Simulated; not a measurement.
## CuSn$_{31}$O$_{32}$ (charge −1): single-point calculation (part 3 of 3)

Continued. System: CuSn$_{31}$O$_{32}$ (defect cell, 64 atoms in the cell, total charge −1). Method: DFT PBE, scalar-relativistic, plane waves, PAW, spin-polarised; cutoff 420 eV, 1×1×1 k-mesh, Gaussian smearing of 0.05 eV, collinear spins. The structure derives from a Materials Project entry.

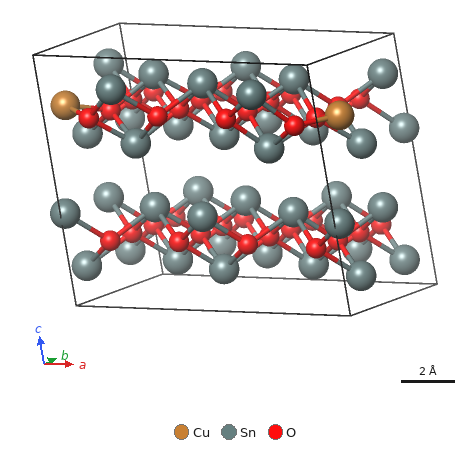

**Figure 1.** The input geometry (ball-and-stick view of the cell of the calculation, seen slightly off an axis). An atom can appear more than once, as a periodic image.

**Output, continued**
```
    49      O      6.7621     0.0047
    50      O      6.7624     0.0047
    51      O      6.7657     0.0001
    52      O      6.7657     0.0001
    53      O      6.7624     0.0047
    54      O      6.7621     0.0047
    55      O      6.8133     0.0562
    56      O      6.7642     0.0002
    57      O      6.7661     0.0003
    58      O      6.7643     0.0004
    59      O      6.7644     0.0003
    60      O      6.7643     0.0004
    61      O      6.7644     0.0003
    62      O      6.7642     0.0002
    63      O      6.7661     0.0003
  spilling = 0.003441 (of n_electrons = 646.000000)
--- Bader charges: 64 sites ---
  site symbol  charge [e]  shift [e]    m [muB]
     0     Cu      0.9127     0.0060     0.3835
     1     Sn      1.2463     0.0020     0.0024
     2     Sn      1.2479     0.0017     0.0051
     3     Sn      1.2478     0.0017     0.0051
     4     Sn      1.2462     0.0017     0.0035
     5     Sn      1.2448     0.0019     0.0025
     6     Sn      1.2478     0.0017     0.0051
     7     Sn      1.2478     0.0017     0.0051
     8     Sn      1.2523     0.0018     0.0024
     9     Sn      1.2522     0.0018     0.0024
    10     Sn      1.2497     0.0019     0.0033
    11     Sn      1.2535     0.0020     0.0025
    12     Sn      1.2503     0.0020     0.0033
    13     Sn      1.2503     0.0020     0.0033
    14     Sn      1.2535     0.0020     0.0025
    15     Sn      1.2497     0.0019     0.0033
    16     Sn      1.2549     0.0021     0.0031
    17     Sn      1.2460     0.0020     0.0025
    18     Sn      1.2477     0.0019     0.0037
    19     Sn      1.2478     0.0019     0.0037
    20     Sn      1.2432     0.0017     0.0031
    21     Sn      1.2432     0.0017     0.0030
    22     Sn      1.2477     0.0019     0.0037
    23     Sn      1.2477     0.0019     0.0037
    24     Sn      1.2394     0.0018     0.0017
    25     Sn      1.2394     0.0018     0.0017
    26     Sn      1.2413     0.0019     0.0017
    27     Sn      1.2479     0.0021     0.0032
    28     Sn      1.2482     0.0021     0.0033
    29     Sn      1.2482     0.0021     0.0033
    30     Sn      1.2479     0.0021     0.0032
    31     Sn      1.2414     0.0019     0.0017
    32      O     -1.2752     0.0020     0.0004
    33      O     -1.2751     0.0018     0.0005
    34      O     -1.2744     0.0019     0.0005
    35      O     -1.2746     0.0019     0.0006
    36      O     -1.2746     0.0019     0.0006
    37      O     -1.2744     0.0019     0.0005
    38      O     -1.2751     0.0018     0.0005
    39      O     -1.2752     0.0020     0.0004
    40      O     -1.2302     0.0029     0.0481
    41      O     -1.2715     0.0020     0.0048
    42      O     -1.2734     0.0018     0.0003
    43      O     -1.2717     0.0020     0.0047
    44      O     -1.2734     0.0018     0.0003
    45      O     -1.2718     0.0020     0.0047
    46      O     -1.2302     0.0029     0.0481
    47      O     -1.2715     0.0020     0.0048
    48      O     -1.2301     0.0029     0.0482
    49      O     -1.2715     0.0020     0.0048
    50      O     -1.2717     0.0020     0.0047
    51      O     -1.2734     0.0018     0.0003
    52      O     -1.2734     0.0018     0.0003
    53      O     -1.2717     0.0020     0.0047
    54      O     -1.2715     0.0020     0.0048
    55      O     -1.2302     0.0029     0.0481
    56      O     -1.2752     0.0020     0.0004
    57      O     -1.2751     0.0018     0.0005
    58      O     -1.2746     0.0019     0.0006
    59      O     -1.2744     0.0019     0.0005
    60      O     -1.2746     0.0019     0.0006
    61      O     -1.2744     0.0019     0.0005
    62      O     -1.2752     0.0020     0.0004
    63      O     -1.2751     0.0018     0.0005
  estimated error of the sums over rays = 4.1e-4 e
```

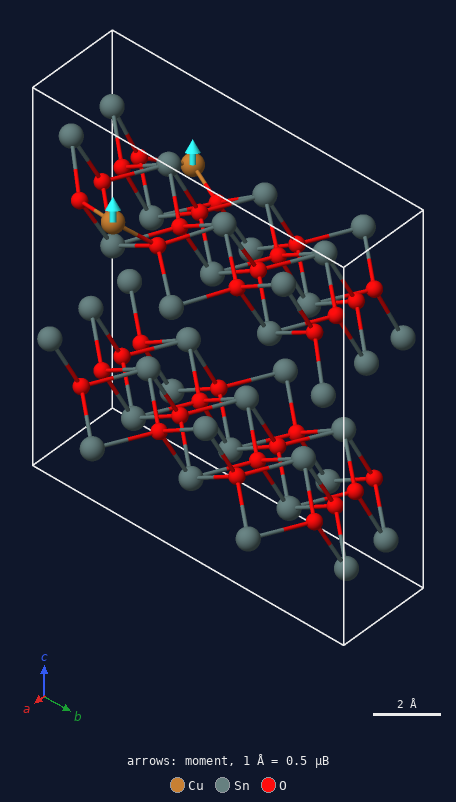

**Figure 2.** Magnetic moments of the sites as teal arrows (ball-and-stick view of the cell of the calculation, seen slightly off an axis); small moments hardly show. The run is collinear, so the axis drawn is arbitrary. Site moments: Cu1 (0.39 μB). They are counted near the atoms and needn't add up to the moment of the cell. Atoms are counted from 1 in the order of the input.

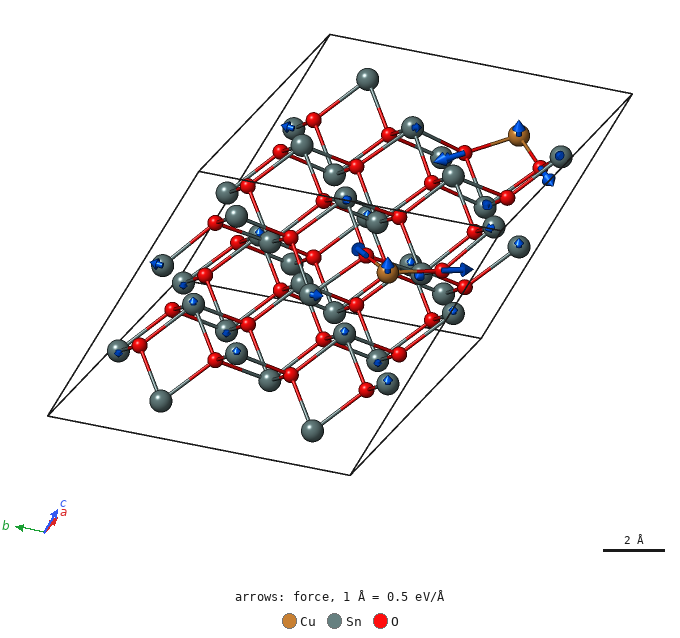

**Figure 3.** Forces on the atoms as blue arrows (ball-and-stick view of the cell of the calculation, seen at an oblique angle); the smallest are left out. The largest act on O41, O47, O49, O56 (0.57 eV/Å); Cu1 (0.30 eV/Å); Sn25, Sn26 (0.24 eV/Å); Sn27, Sn32 (0.22 eV/Å), among others. Atoms are counted from 1 in the order of the input and aren't labelled in the picture. 

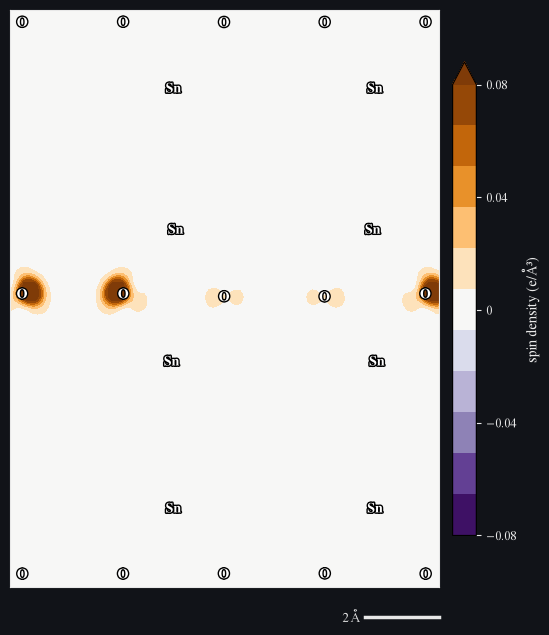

**Figure 4.** Spin density on the (101) plane of the calculation cell. Atoms in the plane: Sn and O. The largest spin moments sit on Cu: +0.4 μB in one cell of 64 atoms: a single local moment. The cell of the calculation (64 atoms) carries 0.7 μB net. The fields are those of the smooth PAW valence density.

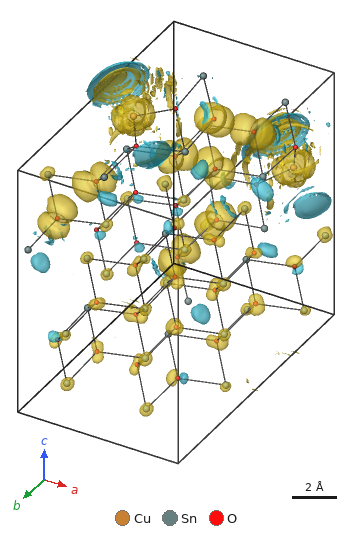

**Figure 5.** Isosurfaces of the spin density (up minus down) at +0.0002 (yellow) and −0.0002 e/Å³ (cyan), seen at an oblique angle. Sticks mark near contacts. The outline is the calculation cell. The largest spin moments sit on Cu: +0.4 μB in one cell of 64 atoms: a single local moment. The cell of the calculation (64 atoms) carries 0.7 μB net.

This output came from the following input.

**The input**
```yaml
crystal:
  lattice:
    - [-10.947648, 0.0, 0.0]
    - [0.0, -10.951184, 0.0]
    - [0.0, 5.475592, 10.22196]
  atoms:
    - { symbol: Cu, position: [-0.0001467455, 0.2584908979, 0.7667846775], spin: 0.55 }
    - { symbol: Sn, position: [-0.0001378038, 0.8067303302, 0.8634226389] }
    - { symbol: Sn, position: [0.755967657, 0.0618050659, 0.8640739916] }
    - { symbol: Sn, position: [0.7559925123, 0.5527595761, 0.8640220246] }
    - { symbol: Sn, position: [0.4999010921, 0.811542436, 0.8724504365] }
    - { symbol: Sn, position: [0.4998691207, 0.3095451548, 0.868399677] }
    - { symbol: Sn, position: [0.2437817316, 0.552660667, 0.8640576312] }
    - { symbol: Sn, position: [0.2437445961, 0.0617116667, 0.8641095463] }
    - { symbol: Sn, position: [-0.0001219689, 0.1919738144, 0.1356399703] }
    - { symbol: Sn, position: [-0.000119764, 0.6931989776, 0.1356528408] }
    - { symbol: Sn, position: [0.7477680639, 0.9444567049, 0.1387817558] }
    - { symbol: Sn, position: [0.7472940965, 0.444637373, 0.1390970292] }
    - { symbol: Sn, position: [0.4998396389, 0.6962512618, 0.1421549104] }
    - { symbol: Sn, position: [0.4998431141, 0.1962554819, 0.1421233424] }
    - { symbol: Sn, position: [0.2524594481, 0.4444920355, 0.1391250089] }
    - { symbol: Sn, position: [0.2519243287, 0.9443164336, 0.1388383936] }
    - { symbol: Sn, position: [-0.000173294, 0.0553499162, 0.3611729244] }
    - { symbol: Sn, position: [-0.000118438, 0.556055489, 0.3625322902] }
    - { symbol: Sn, position: [0.7521318186, 0.8073161208, 0.3649537029] }
    - { symbol: Sn, position: [0.7521432925, 0.3077701258, 0.3649186725] }
    - { symbol: Sn, position: [0.4999007874, 0.5595694768, 0.3687938065] }
    - { symbol: Sn, position: [0.4998354803, 0.0590607097, 0.367755882] }
    - { symbol: Sn, position: [0.2475850466, 0.3076527471, 0.3649808825] }
    - { symbol: Sn, position: [0.2475876385, 0.8071767187, 0.3650327237] }
    - { symbol: Sn, position: [-9.69255e-05, 0.4460755573, 0.6306729392] }
    - { symbol: Sn, position: [-0.0001350384, 0.9347904283, 0.630783461] }
    - { symbol: Sn, position: [0.74304513, 0.1920456426, 0.6335777559] }
    - { symbol: Sn, position: [0.7459453264, 0.6964511011, 0.6423399782] }
    - { symbol: Sn, position: [0.4998455788, 0.9455174482, 0.6449423347] }
    - { symbol: Sn, position: [0.4998818536, 0.4500693691, 0.6448649146] }
    - { symbol: Sn, position: [0.2538088908, 0.6963608321, 0.6423868583] }
    - { symbol: Sn, position: [0.2566785776, 0.1919635603, 0.6336323296] }
    - { symbol: O, position: [0.8752429996, 0.1244709762, 0.2491374861] }
    - { symbol: O, position: [0.8749380043, 0.624630696, 0.2497341846] }
    - { symbol: O, position: [0.6250315691, 0.877224544, 0.2540838909] }
    - { symbol: O, position: [0.625155858, 0.3778248661, 0.2547694543] }
    - { symbol: O, position: [0.3746007852, 0.6272552409, 0.2546877657] }
    - { symbol: O, position: [0.3746706011, 0.1271285885, 0.2538882903] }
    - { symbol: O, position: [0.1247928516, 0.3745620708, 0.2494283574] }
    - { symbol: O, position: [0.1244536709, 0.8741759783, 0.2489619974] }
    - { symbol: O, position: [0.8746511833, 0.118834127, 0.7383337187], spin: 0.08 }
    - { symbol: O, position: [0.8752221361, 0.6255009181, 0.7496670928] }
    - { symbol: O, position: [0.6252755366, 0.8803247957, 0.7592079725] }
    - { symbol: O, position: [0.6245429935, 0.3770812844, 0.7541151503] }
    - { symbol: O, position: [0.3745343144, 0.6295848822, 0.7593647911] }
    - { symbol: O, position: [0.3751347305, 0.1277819902, 0.7543407566] }
    - { symbol: O, position: [0.125059589, 0.3697392602, 0.738441035], spin: 0.08 }
    - { symbol: O, position: [0.124542924, 0.8744484687, 0.7499219606] }
    - { symbol: O, position: [0.8746966467, 0.3697903354, 0.7384157914], spin: 0.08 }
    - { symbol: O, position: [0.8752158153, 0.8745813406, 0.7499833689] }
    - { symbol: O, position: [0.6245107037, 0.1278688869, 0.7542601034] }
    - { symbol: O, position: [0.6252783926, 0.6296745466, 0.7592574753] }
    - { symbol: O, position: [0.3745149541, 0.880191056, 0.7592112807] }
    - { symbol: O, position: [0.3752016715, 0.3769003523, 0.7540400507] }
    - { symbol: O, position: [0.1245602982, 0.6254595157, 0.7497672305] }
    - { symbol: O, position: [0.1249798572, 0.118789705, 0.7384223058], spin: 0.08 }
    - { symbol: O, position: [0.8752470699, 0.8742464685, 0.2487898331] }
    - { symbol: O, position: [0.8749593715, 0.3746797749, 0.2493466942] }
    - { symbol: O, position: [0.6251478234, 0.6274056755, 0.2546837568] }
    - { symbol: O, position: [0.6250339622, 0.1273046137, 0.2539542345] }
    - { symbol: O, position: [0.3745984575, 0.3777636368, 0.2549467766] }
    - { symbol: O, position: [0.3746677743, 0.8771276508, 0.2542208835] }
    - { symbol: O, position: [0.1244516162, 0.1243123641, 0.2491192917] }
    - { symbol: O, position: [0.1248123085, 0.624429638, 0.2496399185] }
magnetization:
  spin_polarized: true
total_charge: -1
basis:
  ecutwfc: 420
  fft_grid_basis: typed
kpoints:
  mp_grid: { grid: [1, 1, 1] }
hamiltonian:
  xc: pbe
  pseudopotentials: { kind: paw }
scf:
  occupations: { method: gaussian, width: 0.05 }
output:
  forces: true
  stress: false
  eigenvalues: true
  bader: true
  write_density: true
  volumetric_format: npy
  populations: true
```

Command:
```bash
dft run input.yaml --threads 8 --pin off --max-ram 16384MiB --backend cpu --events-out ev --progress --plain --runs-dir out
```

**Results in brief**

```tsv
quantity	value
outcome	converged
electrons treated	646
free energy	−211523.9009 eV
Fermi energy	9.083 eV
gap on the k-point mesh	none (metallic)
net moment of the cell	0.72 μB
integrated absolute moment	0.79 μB
largest force (length of the vector)	0.572 eV/Å
hardware	8 threads of Arm Neoverse N1, 98 GiB of memory available, shared host
wall time	3.3 min (CPU time 26 min)
peak memory	2.8 GiB
```

**Notes**

The program warns: no lower state was ruled out. The cell is charged and computed with a neutralising background, so its energy and pressure depend on the cell and aren't those of a real crystal. The k-point mesh may be coarse for a cell of this size, so the results may not be converged.
